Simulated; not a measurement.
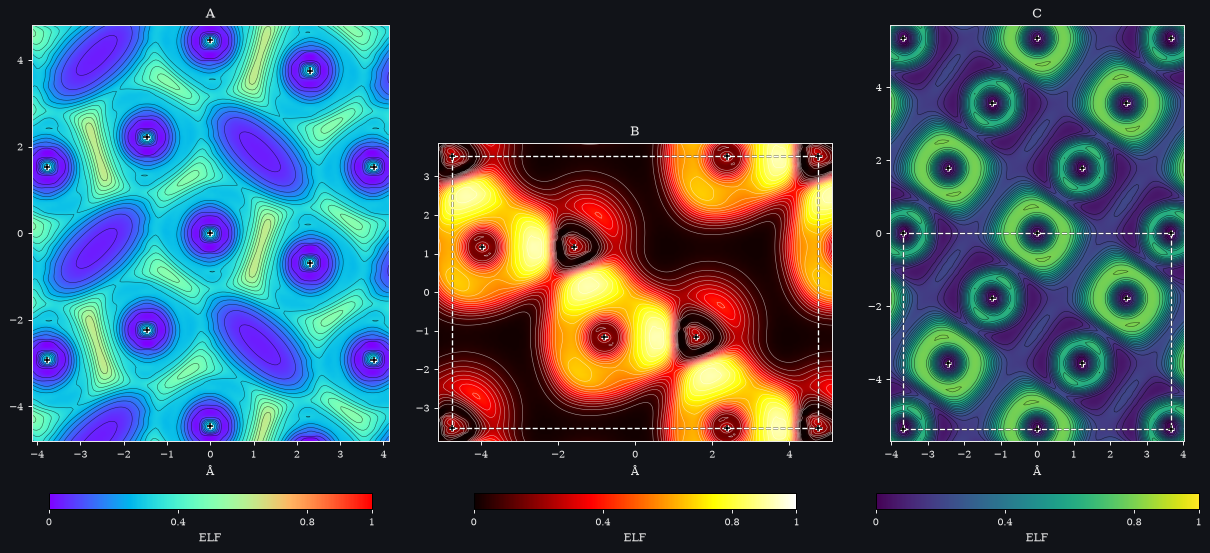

The electron localisation function of 3 systems, each on a plane through atoms (crosses mark nuclei in the plane).

The calculation used an electronic-structure code, DFT, PBE, PAW with the program's default frozen-core files, scalar-relativistic.

System 1: AlAs, the (110) plane of the conventional cell. Space group R3m; changed on purpose from its base cell (equal xy, yz and zx shear strains of -3 %, PAW files); not relaxed (largest force 0.5 eV/Å); computed pressure about 3 GPa in this cell.

System 2: Ga, the (100) plane of the conventional cell. Space group Cmce; not relaxed (largest force 0.5 eV/Å); computed pressure about 5 GPa in this cell.

System 3: TiC, the (110) plane of the conventional cell. Space group R-3m; changed on purpose from its base cell (equal xy, yz and zx shear strains of -2 %, PAW files); computed without spin polarisation.

```xyz
6
Lattice="2.1856 0.0000 -2.1856 -2.1856 2.1856 0.0000 4.2414 4.2414 4.2414" Properties=species:S:1:pos:R:3 pbc="T T T"
Ti    0.0000    0.0000    0.0000
Ti    2.1424    2.1423   -0.0433
Ti    2.0991    4.2847    2.0991
C    -0.0216    2.1640   -0.0216
C     2.1207    2.1207    2.1207
C     4.2631    4.2631    2.0774
```

Question: Match each panel to its system.

Answer: Panel A is system 2, Ga: the plane holds Ga. Ga–Ga (2.40 Å): the ELF peaks at about 0.60 between the atoms. Panel B is system 1, AlAs: the plane holds Al and As. Al–As (2.38 Å): the ELF peaks at about 0.95 between the atoms, as expected for localised, covalent bonding. Panel C is system 3, TiC: the plane holds Ti and C. Ti–C (2.16 Å): the ELF peaks at about 0.80 in the valence shell of C, 0.7 Å from its nucleus, and is about 0.30 at the midpoint.

Run times: 3 timed runs behind this (inputs of 2 to 4 atoms) took 8.3 to 22 s of wall time each, on one thread of Arm Neoverse V1 or Arm Neoverse V2. Launch command of the longest: `dft run input.yaml --threads 1 --pin off --max-ram 6144MiB --backend cpu --events-out ev --progress --plain --runs-dir out`. The hosts were shared, and the program was a development build.
